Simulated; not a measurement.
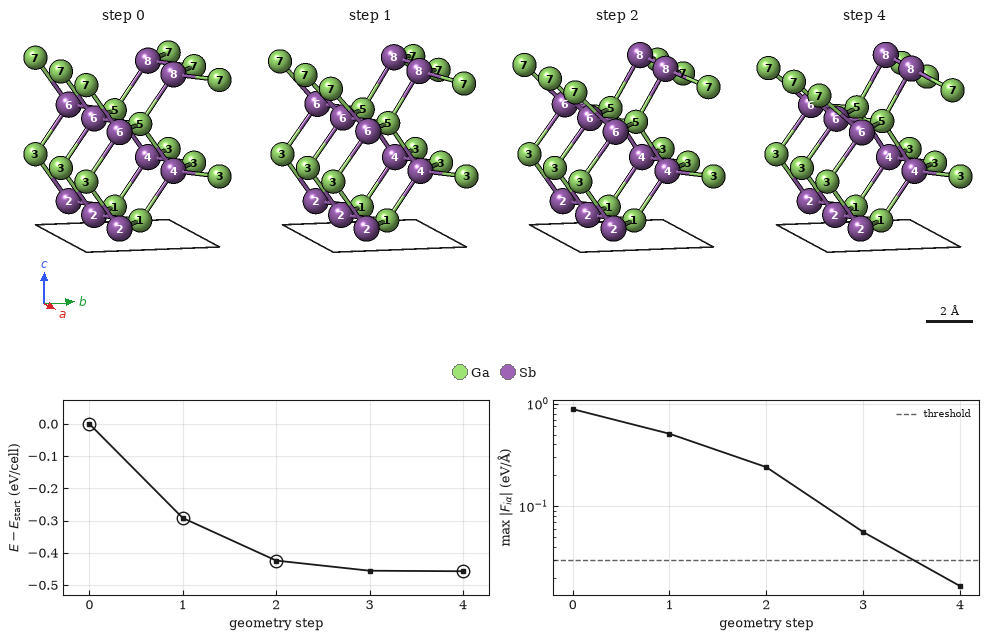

Frames of a constrained relaxation of a slab of composition GaSb (cut from the F-43m phase), marked on the history of the run. Style: ball-and-stick. Shown: the 2 × 1 repeat of the cell, outlined in the plane, without the vacuum, slightly off an axis.

Case: clean slab, lower half held. The slab is the (1 1 0) face of GaSb. 4 atoms are held fixed.

These are results of an electronic-structure code, DFT PBEsol, scalar-relativistic, plane waves, PAW, not measurements.

Input
```yaml
crystal:
  lattice:
    - [4.321290898, 0.0, 0.0]
    - [0.0, 6.1112281949, 0.0]
    - [0.0, 0.0, 23.481936347]
  atoms:
    - { symbol: Ga, position: [0.5, 0.5, 0.3619803697] }
    - { symbol: Sb, position: [0.0, 0.25, 0.3619803697] }
    - { symbol: Ga, position: [0.0, 0.0, 0.4539934566] }
    - { symbol: Sb, position: [0.5, 0.75, 0.4539934566] }
    - { symbol: Ga, position: [0.5, 0.5, 0.5460065434] }
    - { symbol: Sb, position: [0.0, 0.25, 0.5460065434] }
    - { symbol: Ga, position: [0.0, 0.0, 0.6380196303] }
    - { symbol: Sb, position: [0.5, 0.75, 0.6380196303] }
basis:
  ecutwfc: 420
kpoints:
  mp_grid: { grid: [7, 5, 1] }
hamiltonian:
  xc: pbesol
scf:
  occupations: { method: gaussian, width: 0.1 }
output:
  forces: true
  eigenvalues: true
  write_density: true
  write_potential: true
  elf: true
  volumetric_format: npy
relax:
  adjacent_minimum: "off"
  f_tol: 0.03
  max_steps: 70
  constraints: [{ sites: [0, 1, 2, 3] }]
efield:
  axis: 3
  dipole_correction: true
  ramp_width: 0.04
```

Command:
```bash
dft run input.yaml --threads 4 --pin off --max-ram 10240MiB --backend cpu --events-out ev --progress --plain --runs-dir out
```

What happens along the run?

The largest move is that of Ga7, 0.58 Å at 39° to the normal (−c side). By element the largest moves are Ga 0.58 Å, Sb 0.30 Å. The cell stays as it was. Near-neighbour distances that change, for instance: Sb4–Ga5 2.646 → 2.723 Å, Sb6–Ga7 2.646 → 2.606 Å, Ga3–Sb6 2.646 → 2.667 Å, Ga7–Sb8 2.646 → 2.626 Å. Among the angles between lasting bonds that change: Ga5–Sb8–Ga7 109.5° → 90.8°, Ga3–Sb6–Ga7 109.5° → 95.0°, Sb6–Ga7–Sb8 109.5° → 123.7°. The energy falls by 0.457 eV per cell of the calculation in 4 geometry steps. The largest force component left free by the constraints goes from 0.89 to 0.017 eV/Å. From step 0 to 1: Ga7 moves most (0.19 Å), energy −0.292 eV per cell of the calculation. From step 1 to 2: Ga7 moves most (0.19 Å), energy −0.132 eV per cell of the calculation. From step 2 to 4: Ga7 moves most (0.19 Å), energy −33.1 meV per cell of the calculation.

| step | E − E(0), meV/atom | largest force component, eV/Å |
| --- | --- | --- |
| 0 | 0.00 | 0.8855 |
| 1 | -36.49 | 0.5091 |
| 2 | -53.00 | 0.2404 |
| 3 | -56.93 | 0.0560 |
| 4 | -57.14 | 0.0166 |

A run of the PBEsol relaxation behind this (8 atoms in its input) took 36 s on 4 threads of Intel Xeon 6975P-C (Granite Rapids), with a peak memory of 1.5 GiB. The host was shared, so the time is rough. The program was a development build.
